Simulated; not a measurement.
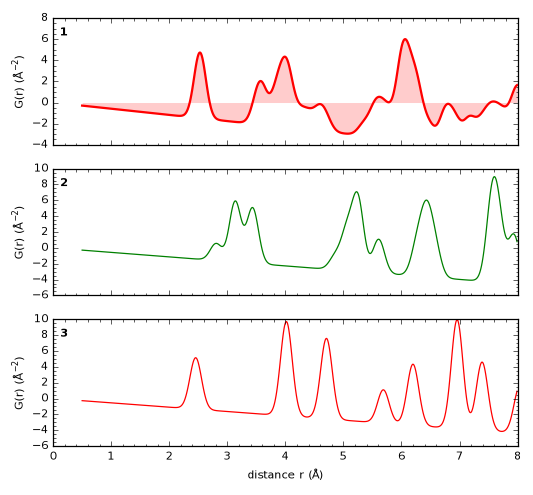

Computed neutron G(r), with each pair weighted by the product of the tabulated coherent neutron scattering lengths (natural isotope mix where the element has one) and a uniform peak width σ = 0.10 Å.

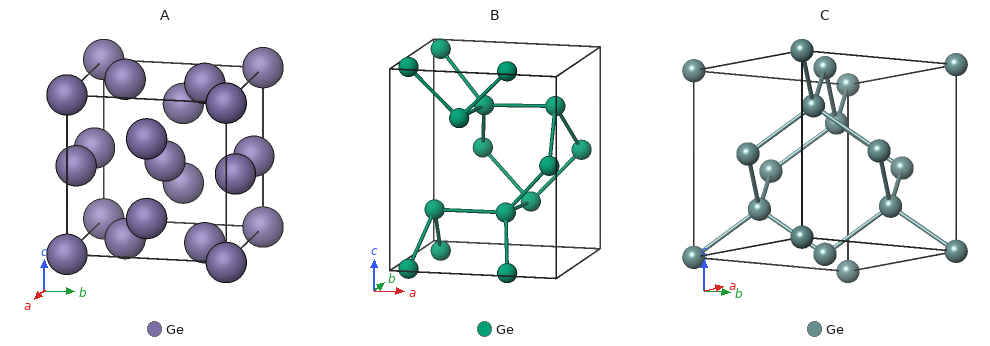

Candidate polymorphs:

A. Ge, a = 5.612 Å, b = 5.612 Å, c = 5.612 Å, α = 90.00°, β = 90.00°, γ = 90.00°, Pm-3n

B. Ge, a = 6.000 Å, b = 6.000 Å, c = 7.152 Å, α = 90.00°, β = 90.00°, γ = 90.00°, P4_32_12

C. Ge, a = 5.686 Å, b = 5.686 Å, c = 5.686 Å, α = 90.00°, β = 90.00°, γ = 90.00°, Fd-3m

Origins: A, the input geometry of an electronic-structure calculation (not necessarily at equilibrium); the starting structure was generated, so it need not be a known form of this composition; B, coordinates from a relaxation with DFT, PBE, plane waves (420 eV) with PAW, scalar-relativistic; C, the input geometry of an electronic-structure calculation (not necessarily at equilibrium).

Which PDF belongs to which candidate?

curve 1 is B (Ge, first clear peaks at 2.53 Å (Ge–Ge) and 3.58 Å (Ge–Ge)); curve 2 is A (Ge, first clear peaks at 2.81 Å (Ge–Ge) and 3.14 Å (Ge–Ge)); curve 3 is C (Ge, first clear peaks at 2.46 Å (Ge–Ge) and 4.02 Å (Ge–Ge)).

Timing: 3 timed runs behind this (inputs of 2 to 12 atoms) took 0.92 to 48 s of wall time each, on 2 to 4 threads of Arm Neoverse V2 (where recorded). Of these: PBE relaxation, 48 s on 2 threads. Some hosts were shared, and the program was a development build.
